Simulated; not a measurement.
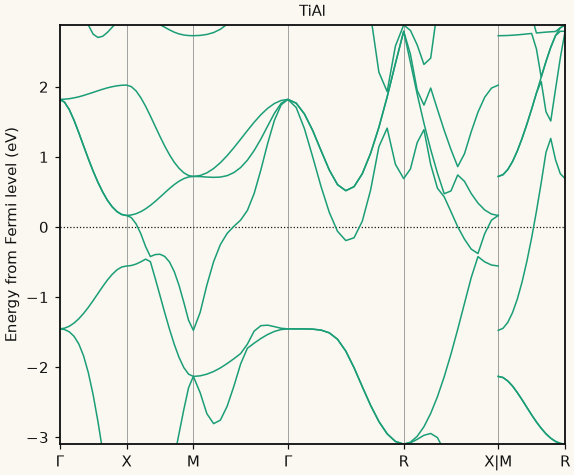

Band structure of CsCl-type TiAl, space group Pm-3m (No. 221), 2 atoms in the cell (cubic a = 3.179 Å). Computed with an electronic-structure code: revPBE, built-in PAW, no spin polarisation, no spin-orbit coupling, 8×8×8 k mesh, 420 eV cutoff, Fermi-Dirac smearing of 0.05 eV. Energies are counted from the Fermi level.

A metal: 1 band crosses the Fermi level along this path. Bands cross the Fermi level on X–M, M–Γ, Γ–R, R–X and M–R, and not on Γ–X. At Γ the nearest levels lie 1.45 eV below and 1.82 eV above the Fermi level.

The PAW data sets were made with another functional. The usual form of TiAl is tetragonal (L1₀).

The revPBE band structure behind this (2 atoms in its input) took 1 s of wall time on 2 threads of Arm Neoverse V2, with a peak memory of 0.28 GiB. The host was shared, and the program was a development build.
